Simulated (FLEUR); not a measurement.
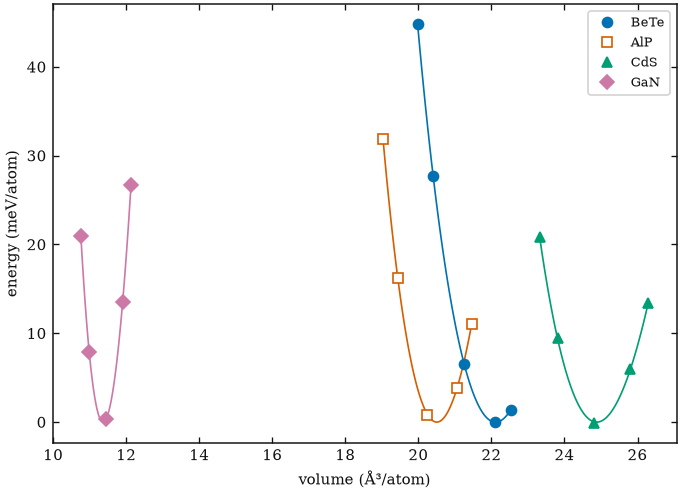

The plot gives the computed energy against volume, with one curve for each compound, for AlP, BeTe, CdS and GaN (all in space group F-43m (No. 216)).

Method: all-electron LAPW DFT, no spin polarisation; energies at scaled volumes of the given cell, shape and fractions fixed, counted from the fit's minimum, third-order Birch-Murnaghan fit (FLEUR MaX-R8.1 (later development tree)). Level: AM05.

- occupations: Fermi–Dirac
- smearing width: 0.05 eV
- potentials: all electron

Settings that differ: BeTe: k mesh 8×8×8; AlP: k mesh 8×8×8; CdS: k mesh 8×8×8; GaN: k mesh 10×10×10.

Tabulate the plotted points.

BeTe:
```tsv
volume (Å³/atom)	energy (meV/atom)
19.98	44.77
20.40	27.73
21.25	6.51
22.10	0.02
22.53	1.38
```

AlP:
```tsv
volume (Å³/atom)	energy (meV/atom)
19.03	31.86
19.44	16.22
20.25	0.85
21.06	3.83
21.46	11.06
```

CdS:
```tsv
volume (Å³/atom)	energy (meV/atom)
23.32	20.83
23.82	9.44
24.81	-0.10
25.80	6.02
26.30	13.38
```

GaN:
```tsv
volume (Å³/atom)	energy (meV/atom)
10.76	20.98
10.99	7.88
11.44	0.30
11.90	13.55
12.13	26.68
```
